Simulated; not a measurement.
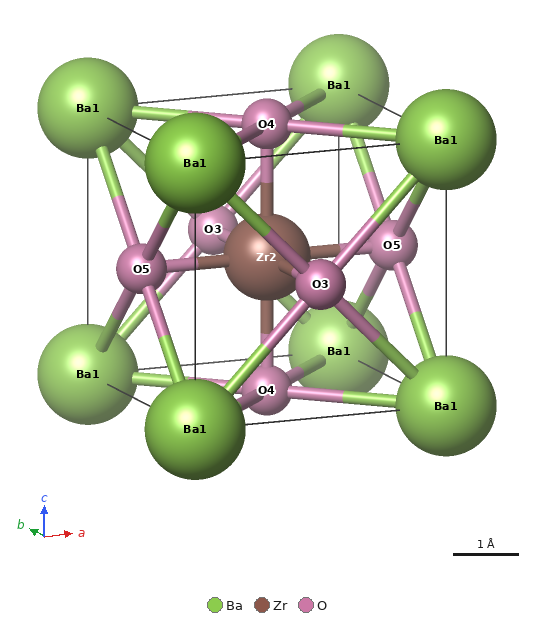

**Figure 1.** The structure of run A (ball-and-stick view of the cell of the calculation, seen slightly off an axis; atoms are numbered from 1 in the order of the input).

**BaZrO3: a failed or faulty run and its cure**

System: BaZrO3 (Pm-3m, 5 atoms in the cell).
Method of run A: DFT, PBEsol, plane waves, PAW, Ueff = -5 eV on Zr d, no spin polarisation.

The structure derives from a Materials Project entry. Some settings of this run were made unusual or wrong on purpose. Text and figures count atoms from 1; the logs count them from 0 in places.

## Input file, run A
```yaml
crystal:
  lattice:
    - [4.207490957, 0.0, 0.0]
    - [0.0, 4.207490957, 0.0]
    - [0.0, 0.0, 4.207490957]
  atoms:
    - { symbol: Ba, position: [0.0, 0.0, 0.0] }
    - { symbol: Zr, position: [0.5, 0.5, 0.5] }
    - { symbol: O, position: [0.5, 0.0, 0.5] }
    - { symbol: O, position: [0.5, 0.5, 0.0] }
    - { symbol: O, position: [0.0, 0.5, 0.5] }
basis:
  ecutwfc: 420
kpoints:
  mp_grid: { grid: [6, 6, 6] }
hamiltonian:
  xc: pbesol
  hubbard: { sites: [{ species: Zr, l: d, u_eff: -5.0 }] }
scf:
  occupations: { method: gaussian, width: 0.02 }
  max_iter: 100
output:
  forces: true
  eigenvalues: true
  stress: true
relax:
  adjacent_minimum: "off"
  f_tol: 0.008
  max_steps: 50
  cell: { stress_tol: 0.08, p_target: -2.0 }
```

Command:
```bash
dft run input.yaml --threads 1 --pin off --max-ram 2560MiB --backend cpu --events-out ev --progress --plain --runs-dir out
```

Hardware: 1 thread of AMD EPYC (Zen 3), 128 GiB of memory available, shared host.

## Output, shortened to warnings, some set-up lines, iterations and results (run A)
```
Basis set: ecut = 420 eV, 1419 PW (Γ), exchange–correlation on 60×60×60 points (8 copies of the dense FFT grid, shifted against one another)
Symmetry: 48 space group operations
k-points: 20 of 216
Initial density: superposition of atomic densities (chi_scale 0.1, normalization cell, long waves kept (reshape's long-wave potential 0.00 eV rms))
[...]
SCF iter   1: F=—  HF=-11688.520624 eV  |F-HF|=—  |Δ(HF+E_count)|=         —  Δρ=8.07e-2  dr2=3.87e0  ethr=3.10e-3  ⟨swp⟩=8.2  Hψ=2774  notcnv=0
SCF iter   2: F=—  HF=-11687.805324 eV  |F-HF|=—  |Δ(HF+E_count)|=   7.15e-1  Δρ=3.42e-2  dr2=9.22e-1  ethr=3.10e-3  ⟨swp⟩=3.0  Hψ=1107  notcnv=0  defer=20
SCF iter   3: F=—  HF=-11687.655861 eV  |F-HF|=—  |Δ(HF+E_count)|=   1.49e-1  Δρ=1.52e-2  dr2=1.60e-1  ethr=2.31e-3  ⟨swp⟩=2.3  Hψ=748  notcnv=0  defer=20
SCF iter   4: F=—  HF=-11687.650186 eV  |F-HF|=—  |Δ(HF+E_count)|=   5.67e-3  Δρ=2.38e-3  dr2=4.00e-3  ethr=3.99e-4  ⟨swp⟩=2.9  Hψ=989  notcnv=0  defer=20
SCF iter   5: F=—  HF=-11687.651186 eV  |F-HF|=—  |Δ(HF+E_count)|=   1.00e-3  Δρ=6.73e-4  dr2=2.33e-4  ethr=1.00e-5  ⟨swp⟩=2.7  Hψ=984  notcnv=0  defer=20
[... 34 lines ...]
SCF iter   3: F=—  HF=-11687.679837 eV  |F-HF|=—  |Δ(HF+E_count)|=   1.47e-9  Δρ=1.51e-6  dr2=1.66e-9  ethr=8.19e-12  ⟨swp⟩=2.0  Hψ=792  notcnv=0
SCF iter   4: F=—  HF=-11687.679837 eV  |F-HF|=—  |Δ(HF+E_count)|=  3.35e-10  Δρ=7.37e-7  dr2=3.13e-10  ethr=4.15e-12  ⟨swp⟩=2.7  Hψ=822  notcnv=0
SCF iter   5: F=-11687.679837 eV  HF=-11687.679837 eV  |F-HF|=7.82e-11  |Δ(HF+E_count)|=  4.91e-11  Δρ=4.18e-7  dr2=1.04e-10  ethr=1.00e-12  ⟨swp⟩=4.1  Hψ=1773  notcnv=0
SCF 6 converged in 5 iterations: F = -11687.679837 eV  dr2 = 1.04e-10
relax step   6: F+E_penalty+E_count = -11687.67983743 eV  Δ(F+E_penalty+E_count) = -5.857e-10 eV  max|allowed force component| = 4.273e-30 eV/Å  Δτ_max = 0.0000 Å  P = -2.005 …
basis re-selected at this cell: Δ(F+E_penalty+E_count) = -5.857e-10 eV, ΔP = -0.002 GPa vs the last step (what re-selecting the basis moved, of the pressure what is left beyond the Pulay correction that the steps carried, after the strain that the cell walked since its last selection, with what the …
SCF converged after 5 iterations
Free energy (F): -11687.679837 eV
Harris-Foulkes:  -11687.679837 eV  (|F-HF|=7.82e-11)
Internal energy: -11687.679837 eV  (E = F + TS)
E sigma→0 (E₀):  -11687.679837 eV
Fermi energy:    10.782524 eV
--- Per-component energies (eV) ---
  E_band       = -93.680269
  E_kinetic    = 1030.493861
  E_local      = -1931.604639  (includes V_loc(G=0)·N_el)
  E_nonlocal   = 280.796481
  E_hartree    = 682.334413
  E_xc         = -549.878559
  E_vxc        = -611.677066  (∫ρ·V_xc dr)
  E_hubbard    = -4.831930  (on-site DFT+U / exact-exchange correction)
  E_vhub       = -3.072071  (the Hubbard potential's part of the band-sum identity)
  E_paw        = -8495.845356  (= ΣΔE_a)
  E_vpaw       = -223.292533  (= ΣTr[D̂ρ^β])
  E_aug_tail   = 0.007322  (compensation charges beyond the density's cutoff)
  E_ewald      = -2699.574447
  E_core_change = 0.423017  (= ΣΔE_core)
  E_smearing   = -0.000000  (= −TS)
  E_closure    = -0.000000  (closes the sum)
  Σ components = -11687.679837   (vs F -11687.679837, Δ=0.00e0)
--- Forces (eV/Å), atoms counted from 1 ---
  atom   1  Ba     0.00000000    -0.00000000     0.00000000
  atom   2  Zr     0.00000000    -0.00000000     0.00000000
  atom   3  O      0.00000000     0.00000000    -0.00000000
  atom   4  O      0.00000000     0.00000000     0.00000000
  atom   5  O      0.00000000    -0.00000000    -0.00000000
  max |Σ_I F_I| component: 8.51e-30 eV/Å
--- Stress (GPa, compression-positive) ---
       -2.005389       0.000000      -0.000000
        0.000000      -2.005389       0.000000
       -0.000000       0.000000      -2.005389
  P = ⅓ Tr σ = -2.0054 GPa (-20.054 kbar)
Occupation matrices written to [file]
--- Relaxed structure (4 steps of the walk, 4 accepted, 2 SCFs on fresh bases) ---
  F+E_penalty+E_count = -11687.67983743 eV   max|allowed force component| = 4.273e-30 eV/Å   (the final SCF, on the basis selected at the relaxed cell)
  cell:  # Å, volume = 73.1573 Å³
    - [4.182338910243966, -5.7777898331617076e-34, 3.209883240645393e-34]
[...]
```

Question: Diagnose this run and give a change of the input that cures it.

Answer: This input holds a deliberate fault: an enormous or negative U (`hamiltonian.hubbard`). Such a U lies far outside the physical range. The run converged all the same; its numbers are those of the faulty input and shouldn't be used.

A run of the same system that converges differs from this input as follows (lines with − go, lines with + come):
```diff
-  hubbard: { sites: [{ species: Zr, l: d, u_eff: -5.0 }] }
-  max_iter: 100
+  write_density: true
+  write_potential: true
+  elf: true
+  volumetric_format: npy
```

## Output, shortened to warnings, some set-up lines, iterations and results (run B)
```
Basis set: ecut = 420 eV, 1419 PW (Γ), exchange–correlation on 60×60×60 points (8 copies of the dense FFT grid, shifted against one another)
Symmetry: 48 space group operations
k-points: 20 of 216
Initial density: superposition of atomic densities (neutral atoms: chi_scale 0, normalization atom), corrected by the library's trained network
[...]
SCF iter   1: F=—  HF=-11683.019400 eV  |F-HF|=—  |Δ(HF+E_count)|=         —  Δρ=1.59e-2  dr2=1.63e-1  ethr=1.77e-3  ⟨swp⟩=7.8  Hψ=2697  notcnv=0
SCF iter   2: F=—  HF=-11682.982514 eV  |F-HF|=—  |Δ(HF+E_count)|=   3.69e-2  Δρ=5.01e-3  dr2=1.28e-2  ethr=4.08e-4  ⟨swp⟩=2.3  Hψ=1024  notcnv=0  defer=18
SCF iter   3: F=—  HF=-11682.979577 eV  |F-HF|=—  |Δ(HF+E_count)|=   2.94e-3  Δρ=1.16e-3  dr2=7.87e-4  ethr=3.19e-5  ⟨swp⟩=2.2  Hψ=847  notcnv=0  defer=20
SCF iter   4: F=—  HF=-11682.979556 eV  |F-HF|=—  |Δ(HF+E_count)|=   2.05e-5  Δρ=1.58e-4  dr2=1.04e-5  ethr=1.97e-6  ⟨swp⟩=2.0  Hψ=940  notcnv=0  defer=20
SCF iter   5: F=—  HF=-11682.979576 eV  |F-HF|=—  |Δ(HF+E_count)|=   1.99e-5  Δρ=4.07e-5  dr2=1.26e-6  ethr=2.60e-8  ⟨swp⟩=2.0  Hψ=863  notcnv=0  defer=20
[... 17 lines ...]
SCF iter   3: F=—  HF=-11682.987291 eV  |F-HF|=—  |Δ(HF+E_count)|=   4.77e-8  Δρ=9.16e-6  dr2=1.12e-8  ethr=1.67e-10  ⟨swp⟩=2.0  Hψ=672  notcnv=0
SCF iter   4: F=—  HF=-11682.987291 eV  |F-HF|=—  |Δ(HF+E_count)|=   1.68e-8  Δρ=1.03e-6  dr2=3.42e-10  ethr=2.79e-11  ⟨swp⟩=2.0  Hψ=815  notcnv=0
SCF iter   5: F=-11682.987291 eV  HF=-11682.987291 eV  |F-HF|=5.46e-11  |Δ(HF+E_count)|=  2.69e-10  Δρ=3.75e-7  dr2=8.21e-11  ethr=1.00e-12  ⟨swp⟩=6.8  Hψ=2561  notcnv=0
SCF 4 converged in 5 iterations: F = -11682.987291 eV  dr2 = 8.21e-11
relax step   4: F+E_penalty+E_count = -11682.98729101 eV  Δ(F+E_penalty+E_count) = +1.214e-3 eV  max|allowed force component| = 4.607e-29 eV/Å  Δτ_max = 0.0000 Å  P = -2.040 …
basis re-selected at this cell: Δ(F+E_penalty+E_count) = +1.214e-3 eV, ΔP = -0.034 GPa vs the last step (what re-selecting the basis moved, of the pressure what is left beyond the Pulay correction that the steps carried, after the strain that the cell walked since its last selection, with what the …
SCF converged after 5 iterations
Free energy (F): -11682.987291 eV
Harris-Foulkes:  -11682.987291 eV  (|F-HF|=5.46e-11)
Internal energy: -11682.987291 eV  (E = F + TS)
E sigma→0 (E₀):  -11682.987291 eV
Fermi energy:    11.178185 eV
--- Per-component energies (eV) ---
  E_band       = -98.658313
  E_kinetic    = 1029.848728
  E_local      = -1943.221162  (includes V_loc(G=0)·N_el)
  E_nonlocal   = 279.760937
  E_hartree    = 684.801933
  E_xc         = -549.812794
  E_vxc        = -611.545822  (∫ρ·V_xc dr)
  E_paw        = -8495.681409  (= ΣΔE_a)
  E_vpaw       = -223.112420  (= ΣTr[D̂ρ^β])
  E_aug_tail   = 0.007347  (compensation charges beyond the density's cutoff)
  E_ewald      = -2689.113889
  E_core_change = 0.423017  (= ΣΔE_core)
  E_smearing   = -0.000000  (= −TS)
  E_closure    = 0.000000  (closes the sum)
  Σ components = -11682.987291   (vs F -11682.987291, Δ=0.00e0)
--- Forces (eV/Å), atoms counted from 1 ---
  atom   1  Ba     0.00000000     0.00000000     0.00000000
  atom   2  Zr     0.00000000    -0.00000000    -0.00000000
  atom   3  O     -0.00000000    -0.00000000    -0.00000000
  atom   4  O     -0.00000000     0.00000000     0.00000000
  atom   5  O      0.00000000    -0.00000000     0.00000000
  max |Σ_I F_I| component: 2.21e-29 eV/Å
--- Stress (GPa, compression-positive) ---
       -2.040102       0.000000      -0.000000
        0.000000      -2.040102      -0.000000
       -0.000000      -0.000000      -2.040102
  P = ⅓ Tr σ = -2.0401 GPa (-20.401 kbar)
--- Relaxed structure (3 steps of the walk, 3 accepted, 1 SCFs on fresh bases) ---
  F+E_penalty+E_count = -11682.98729101 eV   max|allowed force component| = 4.607e-29 eV/Å   (the final SCF, on the basis selected at the relaxed cell)
  cell:  # Å, volume = 74.0144 Å³
    - [4.198608060652415, 1.5246945393065619e-34, 1.2839532962581572e-34]
    - [2.126547646927573e-34, 4.198608060652415, 3.209883240645393e-35]
    - [1.925929944387236e-34, 3.209883240645393e-35, 4.198608060652415]
  atoms:
[...]
```

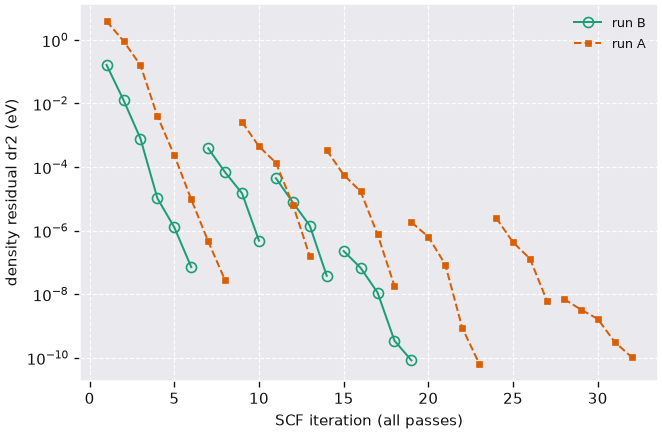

**Figure 2.** Convergence of the two runs: density residual dr2 against the SCF iteration. A break in a curve parts two SCF passes. Run B takes 19 iterations in all, and run A takes 32.

## The two runs side by side

| quantity | run A | run B |
| --- | --- | --- |
| outcome | converged | converged |
| free energy per atom (eV) | −2337.5360 | −2336.5975 |
| gap on the mesh (eV) | 2.51 | 3.15 |
| pressure (GPa) | −2.01 | −2.04 |
| volume per atom (Å³) | 14.63 | 14.80 |
| largest force (eV/Å) | 0.000 | 0.000 |
| SCF iterations | 32 | 19 |
| irreducible k-points | 20 | 20 |
| wall time (shared host) | 21 s | 11 s |

The total energies belong to different models, so their difference says nothing on which is more stable or more accurate. The gap on the mesh goes from 2.51 to 3.15 eV. The volume per atom goes from 14.63 to 14.80 Å³. The SCF takes 19 iterations over all geometry steps against 32. On the same kind of shared host run B took about 0.53 times as long. The two runs start from different initial densities, which also moves the count.
